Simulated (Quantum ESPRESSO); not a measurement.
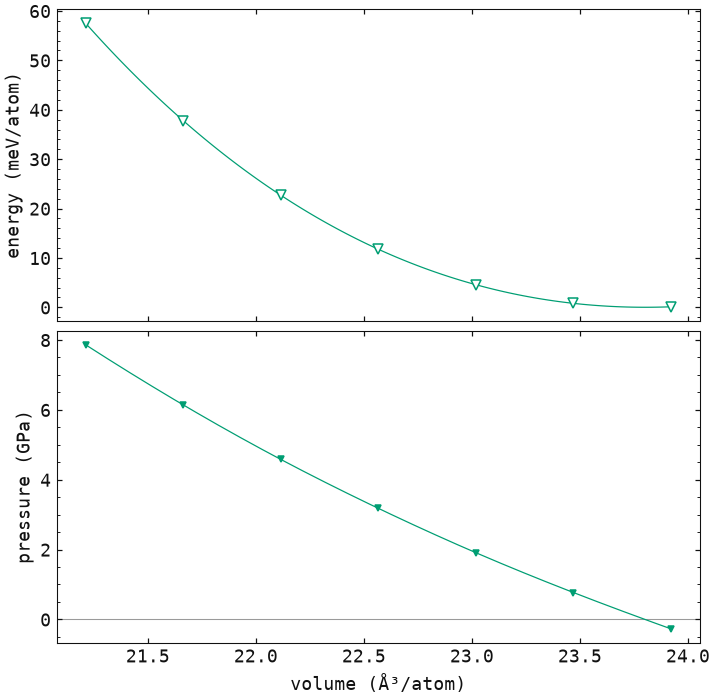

The picture above shows the energy and pressure against volume for GeSe, space group Pnma (No. 62).

Cell as given: a = 10.790 Å, b = 3.820 Å, c = 4.380 Å, α = 90.00°, β = 90.00°, γ = 90.00°; 8 atoms.

Method: plane-wave DFT, no spin polarisation; energies at scaled volumes of the given cell, shape and fractions fixed, counted from the fit's minimum, third-order Birch-Murnaghan fit (Quantum ESPRESSO 7.5). Level: PBE.

| setting | value |
| --- | --- |
| k mesh | 3×7×6 |
| occupations | Fermi–Dirac |
| smearing width | 0.05 eV |
| potentials | SSSP 1.3 efficiency PBE |
| wave cutoff | 748.3 eV |
| density cutoff | 5987 eV |

The numbers behind the figure:

```
volume (Å³/atom)  energy (meV/atom)  pressure (GPa)
           21.21              57.50            7.86
           21.66              37.80            6.14
           22.12              22.70            4.58
           22.57              11.75            3.18
           23.02               4.57            1.91
           23.47               0.80            0.77
           23.92               0.10           -0.27
```

Note: shape and atomic fractions are frozen while scaling, which makes layered, chain and framework solids too stiff.

Time and hardware: the PBE equation of state behind this (8 atoms in its input) took 15 min of wall time on 2 MPI ranks of Intel Xeon Platinum 8488C (Sapphire Rapids). Command: `OMP_NUM_THREADS=1 mpirun -n 2 pw.x -nk 2 -in pw.in > pw.out`. The host was shared with other jobs.
